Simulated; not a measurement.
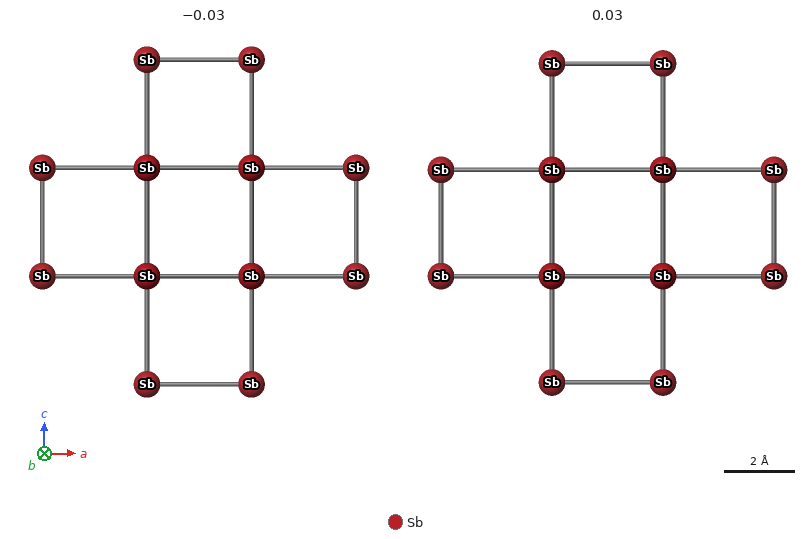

A crystal of Sb (set up in Pm-3m), under biaxial strain in the a–b plane (c relaxed, atoms fixed by symmetry), with energies (extrapolated to zero smearing) counted from the relaxed crystal, which is the row at zero. The picture shows the first and the last member. Style: ball-and-stick. Shown: the cell of the calculation, along the b axis.

Computed with an electronic-structure code: DFT r2SCAN, scalar-relativistic, plane waves, PAW. Settings: plane-wave cutoff 500 eV; k-point mesh 16 × 16 × 16; occupations gaussian; smearing width 0.1 eV; no spin polarisation; force threshold 0.008 eV/Å.

```json
{"strain": "−0.03", "energy (meV/atom)": "30.57", "a (Å)": "2.995", "c (Å)": "3.101"}
{"strain": "−0.02", "energy (meV/atom)": "12.58", "a (Å)": "3.026", "c (Å)": "3.092"}
{"strain": "−0.01", "energy (meV/atom)": "2.60", "a (Å)": "3.057", "c (Å)": "3.088"}
{"strain": "0.0", "energy (meV/atom)": "0.00", "a (Å)": "3.088", "c (Å)": "3.088"}
{"strain": "0.01", "energy (meV/atom)": "3.64", "a (Å)": "3.118", "c (Å)": "3.077"}
{"strain": "0.02", "energy (meV/atom)": "?", "a (Å)": "?", "c (Å)": "?"}
{"strain": "0.03", "energy (meV/atom)": "23.90", "a (Å)": "3.180", "c (Å)": "3.046"}
```

Estimate the missing row from the others, and compare with the calculation.

A parabola through three neighbouring rows (0.0, 0.01, 0.03) gives, with Lagrange weights, (−0.3333)(0.00) + (1.0000)(3.64) + (0.3333)(23.90) = 11.61 meV/atom. The calculation gives 12.16 meV/atom (a = 3.149 Å, c = 3.062 Å). The estimate is 0.55 meV/atom too low. From the first member to the last: Sb–Sb 2.995 → 3.180 Å, Sb–Sb 3.101 → 3.046 Å.

The whole series:

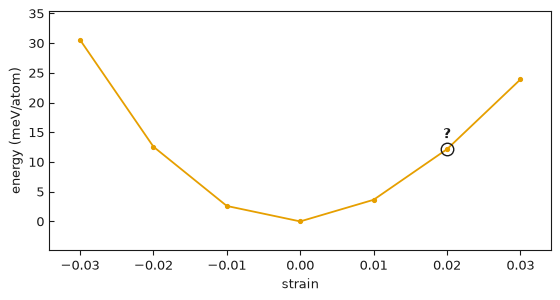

Whether another phase lies lower wasn't checked.

Wall times, where recorded: r2SCAN single point, 7.2 s; r2SCAN cell relaxation (6 runs), 66 s to 1.7 min each. They ran on one thread of Arm Neoverse V1. Launch command: `dft run input.yaml --threads 1 --pin off --max-ram 2560MiB --backend cpu --events-out ev --progress --plain --runs-dir out`. Each time covers all that its run computed. The hosts were shared, so the times are rough. The program was a development build.
